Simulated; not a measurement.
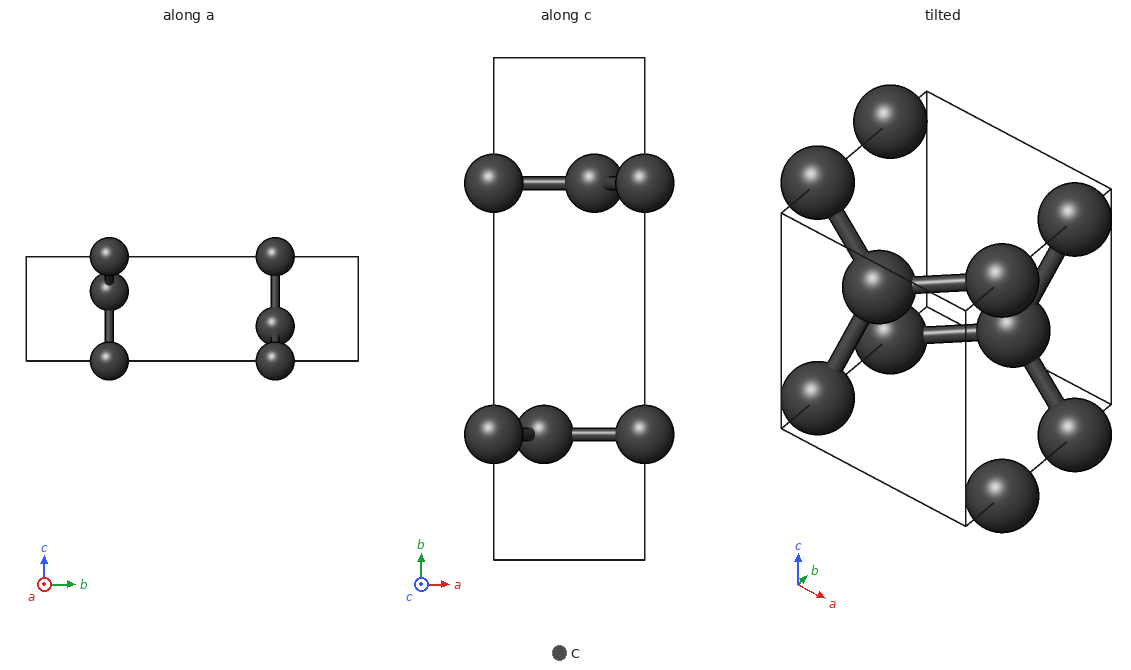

Drawn in the ball-and-stick manner and seen along the a axis, along the c axis and slightly off an axis. The parallelepiped is the conventional unit cell.

The cell is given by a = 2.350 Å, b = 7.050 Å, c = 2.459 Å, α = 90.00°, β = 115.64°, γ = 90.00°.

> How many atoms does the cell contain?

4 (carbon), counting shared atoms by their share.

> What is the Hermann-Mauguin symbol of the space group?

P2_1/m (No. 11), with C on 2e and C on 2e.

> In how many dimensions do the bonds extend?

The bonds build C layers parallel to (010).

It goes back to a structure as deposited in the Crystallography Open Database. The cell was then strained or its atoms displaced on purpose. It went into a calculation with the program.

At this level of theory the run's own cell isn't at rest (force components up to 1.1 eV/Å), so its distances can differ from those at equilibrium, the more so the softer the solid.

Cost: the r2SCAN single point behind this (4 atoms in its input) took 63 s of wall time on one thread of Intel Xeon at 2.7 GHz, with a peak memory of 1 GiB. The host was shared, so the time is rough. The program was a development build.
